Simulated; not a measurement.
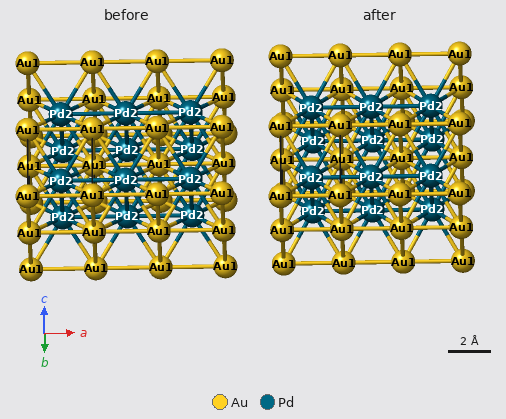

The structure of crystalline PdAu (a generated structure, set up in P4/mmm) (coarse preliminary run) before (left) and after (right) a relaxation, at one scale.

The picture is a ball-and-stick view of the cell of the calculation, repeated 3 × 2 × 2 with one cell outlined, seen from a free direction.

Case: Hg → Au on all its sites, cell and atoms relaxed.

The calculation used DFT PBE, scalar-relativistic, plane waves, PAW.

Input file:
```yaml
crystal:
  lattice:
    - [3.100981052, 0.0, 0.0]
    - [0.0, 3.100981052, 0.0]
    - [0.0, 0.0, 3.8548907126]
  atoms:
    - { symbol: Au, position: [0.0, 0.0, 0.0] }
    - { symbol: Pd, position: [0.5, 0.5, 0.5] }
basis:
  ecutwfc: 420
kpoints:
  mp_grid: { grid: [6, 6, 6] }
hamiltonian:
  xc: pbe
scf:
  occupations: { method: gaussian, width: 0.1 }
output:
  forces: true
  stress: true
  eigenvalues: true
relax:
  adjacent_minimum: "off"
  f_tol: 0.05
  max_steps: 60
  cell: { stress_tol: 0.5 }
```

Command:
```bash
dft run input.yaml --threads 1 --pin off --max-ram 1331MiB --backend cpu --events-out ev --progress --plain --runs-dir out
```

Question: Describe what moved and what it gained.

Answer: After 6 accepted moves (7 points after the start) the energy has fallen by 0.198 eV per cell of the calculation. All forces vanish by symmetry, so only the cell relaxes. Pressure: −11.90 GPa at the start and −0.02 GPa at the end. The SCF was repeated once at an unchanged geometry on a basis and grid sized afresh for the cell, which shifted the energy by 1.5 meV per cell of the calculation at most. The atoms keep their places relative to the cell (all moves are under 0.005 Å). The volume changes by −10.7 %, with a = b 3.101 → 2.857 Å (−7.9 %), c 3.855 → 4.056 Å (+5.2 %). Some distances before and after: Au1–Au1 3.101 → 2.857 Å, Pd2–Pd2 3.101 → 2.857 Å, Au1–Pd2 2.919 → 2.863 Å. The space group stays P4/mmm (No. 123).

The PBE cell relaxation behind this (2 atoms in its input) took 16 s (wall time) on one thread (processor not recorded). The program was a development build.
